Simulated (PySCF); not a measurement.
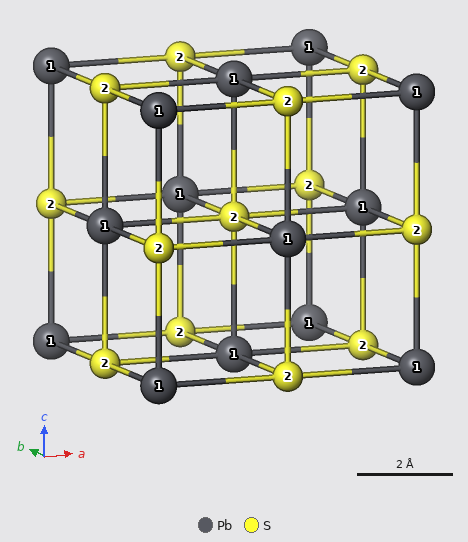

Figure 1. The input geometry (ball-and-stick view of the cell 4 times as large as that of the calculation, set on its symmetry axes, seen slightly off an axis; atoms are numbered from 1 in the order of the input). An atom can appear more than once, as a periodic image. Near neighbours in the periodic cell (some may lie outside the picture): Pb has 6 S at 2.97 Å; S has 6 Pb at 2.97 Å.

**Electronic-structure run of PbS (part 1 of 2)**

System: PbS (Fm-3m, 2 atoms in the cell).
Method: Kohn-Sham DFT of a periodic cell in Gaussian orbitals, r2SCAN, DZVP-MOLOPT-SR/GTH-PBE, no spin polarisation (PySCF 2.14.0).

The structure derives from an entry of the Crystallography Open Database. It belongs to a series of runs on one base structure; here: functional = r2SCAN.

The input:
```python
import json
import numpy as np
from pyscf.pbc import gto, scf, dft, df
from pyscf.pbc.tools import pyscf_ase
import spglib
from ase import Atoms
from ase.io import read

conv = read('PbS.cif')
a, x, z = spglib.find_primitive((conv.cell[:], conv.get_scaled_positions(), conv.numbers), symprec=1e-4)
atoms = Atoms(z, cell=a, scaled_positions=x, pbc=True)
cell = pyscf_ase.cell_from_ase(atoms)
cell.basis = {'Pb': 'DZVP-MOLOPT-SR-GTH-q4', 'S': 'DZVP-MOLOPT-SR-GTH-q6'}
cell.pseudo = {'Pb': 'GTH-PBE-q4', 'S': 'GTH-PBE-q6'}
cell.ke_cutoff = 66  # hartree
cell.exp_to_discard = 0.02
cell.precision = 1e-08
cell.space_group_symmetry = True
cell.symmorphic = False
cell.max_memory = 5880  # MB
cell.verbose = 4
cell.build()

res = {}
kpts = cell.make_kpts([4, 4, 4], space_group_symmetry=True, time_reversal_symmetry=True)
cell.space_group_symmetry = False  # the mesh holds the operations; no search on the supercells of the integral code
mf = dft.KRKS(cell, kpts, xc='r2scan')
mf = mf.multigrid_numint()
mf = mf.smearing(sigma=0.00183747, method='fermi')  # hartree
mf.conv_tol = 1e-07
mf.max_cycle = 60

atoms.calc = pyscf_ase.PySCF(method=mf)
print('ASE energy = %.8f eV' % atoms.get_potential_energy())
mf = atoms.calc.method_scan
res.update(converged=bool(mf.converged), e_tot=mf.e_tot, nelec=cell.nelectron, nao=cell.nao, mesh=list(map(int, cell.mesh)), a=cell.lattice_vectors().tolist(), coords=cell.atom_coords().tolist(),
           mo_energy=[np.real(x).tolist() for x in mf.mo_energy], mo_occ=[np.real(x).tolist() for x in mf.mo_occ])
res.update(e_free=mf.e_free, e_zero=mf.e_zero)
res.update(kpts=kpts.kpts_scaled_ibz.tolist(), weights=kpts.weights_ibz.tolist())
res['parts'] = {k: float(np.real(v)) for k, v in mf.scf_summary.items() if np.isscalar(v)}
json.dump(res, open('results.json', 'w'))
if not mf.converged:
    raise SystemExit('SCF not converged')

print('levels (eV)')
for i, kp in enumerate(res['kpts'][:40]):
    print('k %7.4f %7.4f %7.4f  ' % tuple(kp), ' '.join('%.3f' % (x * 27.211386) for x in res['mo_energy'][i][:10]))

mf = mf.to_khf()  # unfold to the whole mesh
kpts = mf.kpts
# Mulliken populations
dm, s = np.asarray(mf.make_rdm1()), np.asarray(mf.get_ovlp())
sites = cell.aoslice_by_atom()[:, 2:]
tot = np.einsum('kij,kji->i', dm, s).real / len(kpts)
res['mulliken'] = [cell.atom_charge(i) - tot[a0:a1].sum() for i, (a0, a1) in enumerate(sites)]
print('Mulliken charges', np.round(res['mulliken'], 5))

path = pyscf_ase.bandpath(cell, npoints=40)
scaled = path.kpts
e_kn = mf.get_bands(cell.get_abs_kpts(scaled))[0]
res.update(band_k=np.asarray(scaled).tolist(), bands=np.asarray(e_kn).real.tolist())
for kp, e in zip(scaled, np.asarray(e_kn).real):
    print('k %7.4f %7.4f %7.4f  ' % tuple(kp), ' '.join('%8.3f' % (x * 27.211386) for x in e[:11]))
res['done'] = True
json.dump(res, open('results.json', 'w'))
```

File PbS.cif:
```
data_PbS
_cell_length_a 5.93150000
_cell_length_b 5.93150000
_cell_length_c 5.93150000
_cell_angle_alpha 90.00000000
_cell_angle_beta 90.00000000
_cell_angle_gamma 90.00000000
_space_group_name_H-M_alt 'Fm-3m'
_space_group_name_Hall '-F 4 2 3'
_space_group_IT_number 225
loop_
_space_group_symop_operation_xyz
'x,y,z'
'-x,-y,-z'
'-y,x,z'
'y,-x,-z'
'-x,-y,z'
'x,y,-z'
'y,-x,z'
'-y,x,-z'
'x,-y,-z'
'-x,y,z'
'-y,-x,-z'
'y,x,z'
'-x,y,-z'
'x,-y,z'
'y,x,-z'
'-y,-x,z'
'z,x,y'
'-z,-x,-y'
'z,-y,x'
'-z,y,-x'
'z,-x,-y'
'-z,x,y'
'z,y,-x'
'-z,-y,x'
'-z,x,-y'
'z,-x,y'
'-z,-y,-x'
'z,y,x'
'-z,-x,y'
'z,x,-y'
'-z,y,x'
'z,-y,-x'
'y,z,x'
'-y,-z,-x'
'x,z,-y'
'-x,-z,y'
'-y,z,-x'
'y,-z,x'
'-x,z,y'
'x,-z,-y'
'-y,-z,x'
'y,z,-x'
'-x,-z,-y'
'x,z,y'
'y,-z,-x'
'-y,z,x'
'x,-z,y'
'-x,z,-y'
'x,y+1/2,z+1/2'
'-x,-y+1/2,-z+1/2'
'-y,x+1/2,z+1/2'
'y,-x+1/2,-z+1/2'
'-x,-y+1/2,z+1/2'
'x,y+1/2,-z+1/2'
'y,-x+1/2,z+1/2'
'-y,x+1/2,-z+1/2'
'x,-y+1/2,-z+1/2'
'-x,y+1/2,z+1/2'
'-y,-x+1/2,-z+1/2'
'y,x+1/2,z+1/2'
'-x,y+1/2,-z+1/2'
'x,-y+1/2,z+1/2'
'y,x+1/2,-z+1/2'
'-y,-x+1/2,z+1/2'
'z,x+1/2,y+1/2'
'-z,-x+1/2,-y+1/2'
'z,-y+1/2,x+1/2'
'-z,y+1/2,-x+1/2'
'z,-x+1/2,-y+1/2'
'-z,x+1/2,y+1/2'
'z,y+1/2,-x+1/2'
'-z,-y+1/2,x+1/2'
'-z,x+1/2,-y+1/2'
'z,-x+1/2,y+1/2'
'-z,-y+1/2,-x+1/2'
'z,y+1/2,x+1/2'
'-z,-x+1/2,y+1/2'
'z,x+1/2,-y+1/2'
'-z,y+1/2,x+1/2'
'z,-y+1/2,-x+1/2'
'y,z+1/2,x+1/2'
'-y,-z+1/2,-x+1/2'
'x,z+1/2,-y+1/2'
'-x,-z+1/2,y+1/2'
'-y,z+1/2,-x+1/2'
'y,-z+1/2,x+1/2'
'-x,z+1/2,y+1/2'
'x,-z+1/2,-y+1/2'
'-y,-z+1/2,x+1/2'
'y,z+1/2,-x+1/2'
'-x,-z+1/2,-y+1/2'
'x,z+1/2,y+1/2'
'y,-z+1/2,-x+1/2'
'-y,z+1/2,x+1/2'
'x,-z+1/2,y+1/2'
'-x,z+1/2,-y+1/2'
'x+1/2,y,z+1/2'
'-x+1/2,-y,-z+1/2'
'-y+1/2,x,z+1/2'
'y+1/2,-x,-z+1/2'
'-x+1/2,-y,z+1/2'
'x+1/2,y,-z+1/2'
'y+1/2,-x,z+1/2'
'-y+1/2,x,-z+1/2'
'x+1/2,-y,-z+1/2'
'-x+1/2,y,z+1/2'
'-y+1/2,-x,-z+1/2'
'y+1/2,x,z+1/2'
'-x+1/2,y,-z+1/2'
'x+1/2,-y,z+1/2'
'y+1/2,x,-z+1/2'
'-y+1/2,-x,z+1/2'
'z+1/2,x,y+1/2'
'-z+1/2,-x,-y+1/2'
'z+1/2,-y,x+1/2'
'-z+1/2,y,-x+1/2'
'z+1/2,-x,-y+1/2'
'-z+1/2,x,y+1/2'
'z+1/2,y,-x+1/2'
'-z+1/2,-y,x+1/2'
'-z+1/2,x,-y+1/2'
'z+1/2,-x,y+1/2'
'-z+1/2,-y,-x+1/2'
'z+1/2,y,x+1/2'
'-z+1/2,-x,y+1/2'
'z+1/2,x,-y+1/2'
'-z+1/2,y,x+1/2'
'z+1/2,-y,-x+1/2'
'y+1/2,z,x+1/2'
'-y+1/2,-z,-x+1/2'
'x+1/2,z,-y+1/2'
'-x+1/2,-z,y+1/2'
'-y+1/2,z,-x+1/2'
'y+1/2,-z,x+1/2'
'-x+1/2,z,y+1/2'
'x+1/2,-z,-y+1/2'
'-y+1/2,-z,x+1/2'
'y+1/2,z,-x+1/2'
'-x+1/2,-z,-y+1/2'
'x+1/2,z,y+1/2'
'y+1/2,-z,-x+1/2'
'-y+1/2,z,x+1/2'
'x+1/2,-z,y+1/2'
'-x+1/2,z,-y+1/2'
'x+1/2,y+1/2,z'
'-x+1/2,-y+1/2,-z'
'-y+1/2,x+1/2,z'
'y+1/2,-x+1/2,-z'
'-x+1/2,-y+1/2,z'
'x+1/2,y+1/2,-z'
'y+1/2,-x+1/2,z'
'-y+1/2,x+1/2,-z'
'x+1/2,-y+1/2,-z'
'-x+1/2,y+1/2,z'
'-y+1/2,-x+1/2,-z'
'y+1/2,x+1/2,z'
'-x+1/2,y+1/2,-z'
'x+1/2,-y+1/2,z'
'y+1/2,x+1/2,-z'
'-y+1/2,-x+1/2,z'
'z+1/2,x+1/2,y'
'-z+1/2,-x+1/2,-y'
'z+1/2,-y+1/2,x'
'-z+1/2,y+1/2,-x'
'z+1/2,-x+1/2,-y'
'-z+1/2,x+1/2,y'
'z+1/2,y+1/2,-x'
'-z+1/2,-y+1/2,x'
'-z+1/2,x+1/2,-y'
'z+1/2,-x+1/2,y'
'-z+1/2,-y+1/2,-x'
'z+1/2,y+1/2,x'
'-z+1/2,-x+1/2,y'
'z+1/2,x+1/2,-y'
'-z+1/2,y+1/2,x'
'z+1/2,-y+1/2,-x'
'y+1/2,z+1/2,x'
'-y+1/2,-z+1/2,-x'
'x+1/2,z+1/2,-y'
'-x+1/2,-z+1/2,y'
'-y+1/2,z+1/2,-x'
'y+1/2,-z+1/2,x'
'-x+1/2,z+1/2,y'
'x+1/2,-z+1/2,-y'
'-y+1/2,-z+1/2,x'
'y+1/2,z+1/2,-x'
'-x+1/2,-z+1/2,-y'
'x+1/2,z+1/2,y'
'y+1/2,-z+1/2,-x'
'-y+1/2,z+1/2,x'
'x+1/2,-z+1/2,y'
'-x+1/2,z+1/2,-y'
loop_
_atom_site_label
_atom_site_type_symbol
_atom_site_symmetry_multiplicity
_atom_site_Wyckoff_symbol
_atom_site_fract_x
_atom_site_fract_y
_atom_site_fract_z
_atom_site_occupancy
Pb1 Pb 4 a 0.0000000000 0.0000000000 0.0000000000 1
S1 S 4 b 0.5000000000 0.0000000000 0.0000000000 1
```

Run on 4 threads of AMD EPYC (Zen 3), 192 GiB of memory available, shared host.

Command:
```bash
OMP_NUM_THREADS=4 python -u run.py > log
```

Output:
```
Discarded 0 diffused primitive functions, 0 contracted functions

PySCF version 2.14.0

[INPUT] verbose = 4
[INPUT] num. atoms = 2
[INPUT] num. electrons = 10
[INPUT] charge = 0
[INPUT] spin (= nelec alpha-beta = 2S) = 0
[INPUT] symmetry False subgroup None
[INPUT] Mole.unit = angstrom
[INPUT] Symbol           X                Y                Z      unit          X                Y                Z       unit  Magmom
[INPUT]  1 Pb     0.000000000000   0.000000000000   0.000000000000 AA    0.000000000000   0.000000000000   0.000000000000 Bohr   0.0
[INPUT]  2 S      2.965750000000   2.965750000000   2.965750000000 AA    5.604455253929   5.604455253929   5.604455253929 Bohr   0.0

nuclear repulsion = -12.9682544134327
number of shells = 6
number of NR pGTOs = 81
number of NR cGTOs = 26
basis = {'Pb': 'DZVP-MOLOPT-SR-GTH-q4', 'S': 'DZVP-MOLOPT-SR-GTH-q6'}
ecp = {}
lattice vectors  a1 [0.000000000, 5.604455254, 5.604455254]
                 a2 [5.604455254, 0.000000000, 5.604455254]
                 a3 [5.604455254, 5.604455254, 0.000000000]
dimension = 3
low_dim_ft_type = None
Cell volume = 352.071
exp_to_discard = 0.02
rcut = 29.603194992174124 (nimgs = [5 5 5])
precision = 1e-08
pseudo = {'Pb': 'GTH-PBE-q4', 'S': 'GTH-PBE-q6'}
ke_cutoff = 66
    = [31 31 31] mesh (29791 PWs)
[Cell] Point group symbol:  m-3m
time reversal: False
k-points in IBZ                         weights
  0:  0.000000,  0.000000,  0.000000    1/64
  1:  0.500000,  0.500000,  0.000000    3/64
  2:  0.500000,  0.500000,  0.500000    4/64
  3:  0.750000,  0.500000,  0.250000    6/64
  4:  0.750000,  0.750000,  0.000000    6/64
  5:  0.750000,  0.750000,  0.250000    24/64
  6:  0.750000,  0.750000,  0.500000    12/64
  7:  0.750000,  0.750000,  0.750000    8/64
Create scanner for <class 'pyscf.pbc.scf.smearing.SmearingKsymAdaptedKRKS'>
Set new lattice vectors
[[0.      2.96575 2.96575]
 [2.96575 0.      2.96575]
 [2.96575 2.96575 0.     ]]
New geometry
   1 Pb     0.000000000000   0.000000000000   0.000000000000 AA    0.000000000000   0.000000000000   0.000000000000 Bohr
   2 S      2.965750000000   2.965750000000   2.965750000000 AA    5.604455253929   5.604455253929   5.604455253929 Bohr
Discarded 0 diffused primitive functions, 0 contracted functions
time reversal: False
k-points in IBZ                         weights
  0:  0.000000,  0.000000,  0.000000    1/64
  1: -0.000000, -0.000000,  0.250000    1/64
  2: -0.000000, -0.000000,  0.500000    1/64
  3: -0.000000, -0.000000,  0.750000    1/64
  4:  0.000000,  0.250000, -0.000000    1/64
  5:  0.000000,  0.250000,  0.250000    1/64
  6: -0.000000,  0.250000,  0.500000    1/64
  7: -0.000000,  0.250000,  0.750000    1/64
  8:  0.000000,  0.500000, -0.000000    1/64
  9:  0.000000,  0.500000,  0.250000    1/64
 10:  0.000000,  0.500000,  0.500000    1/64
 11: -0.000000,  0.500000,  0.750000    1/64
 12:  0.000000,  0.750000, -0.000000    1/64
 13:  0.000000,  0.750000,  0.250000    1/64
 14:  0.000000,  0.750000,  0.500000    1/64
 15:  0.000000,  0.750000,  0.750000    1/64
 16:  0.250000,  0.000000,  0.000000    1/64
 17:  0.250000,  0.000000,  0.250000    1/64
 18:  0.250000, -0.000000,  0.500000    1/64
 19:  0.250000, -0.000000,  0.750000    1/64
 20:  0.250000,  0.250000,  0.000000    1/64
 21:  0.250000,  0.250000,  0.250000    1/64
 22:  0.250000,  0.250000,  0.500000    1/64
 23:  0.250000,  0.250000,  0.750000    1/64
 24:  0.250000,  0.500000, -0.000000    1/64
 25:  0.250000,  0.500000,  0.250000    1/64
 26:  0.250000,  0.500000,  0.500000    1/64
 27:  0.250000,  0.500000,  0.750000    1/64
 28:  0.250000,  0.750000, -0.000000    1/64
 29:  0.250000,  0.750000,  0.250000    1/64
 30:  0.250000,  0.750000,  0.500000    1/64
 31:  0.250000,  0.750000,  0.750000    1/64
 32:  0.500000,  0.000000,  0.000000    1/64
 33:  0.500000,  0.000000,  0.250000    1/64
 34:  0.500000,  0.000000,  0.500000    1/64
 35:  0.500000, -0.000000,  0.750000    1/64
 36:  0.500000,  0.250000,  0.000000    1/64
 37:  0.500000,  0.250000,  0.250000    1/64
 38:  0.500000,  0.250000,  0.500000    1/64
 39:  0.500000,  0.250000,  0.750000    1/64
 40:  0.500000,  0.500000,  0.000000    1/64
 41:  0.500000,  0.500000,  0.250000    1/64
 42:  0.500000,  0.500000,  0.500000    1/64
 43:  0.500000,  0.500000,  0.750000    1/64
 44:  0.500000,  0.750000, -0.000000    1/64
 45:  0.500000,  0.750000,  0.250000    1/64
 46:  0.500000,  0.750000,  0.500000    1/64
 47:  0.500000,  0.750000,  0.750000    1/64
 48:  0.750000,  0.000000,  0.000000    1/64
 49:  0.750000, -0.000000,  0.250000    1/64
 50:  0.750000,  0.000000,  0.500000    1/64
 51:  0.750000,  0.000000,  0.750000    1/64
 52:  0.750000,  0.250000, -0.000000    1/64
 53:  0.750000,  0.250000,  0.250000    1/64
 54:  0.750000,  0.250000,  0.500000    1/64
 55:  0.750000,  0.250000,  0.750000    1/64
 56:  0.750000,  0.500000,  0.000000    1/64
 57:  0.750000,  0.500000,  0.250000    1/64
 58:  0.750000,  0.500000,  0.500000    1/64
 59:  0.750000,  0.500000,  0.750000    1/64
 60:  0.750000,  0.750000,  0.000000    1/64
 61:  0.750000,  0.750000,  0.250000    1/64
 62:  0.750000,  0.750000,  0.500000    1/64
 63:  0.750000,  0.750000,  0.750000    1/64
time reversal: False
```

Hardware: 4 threads of AMD EPYC 7R43 (Zen 3). The machine was shared with other jobs.
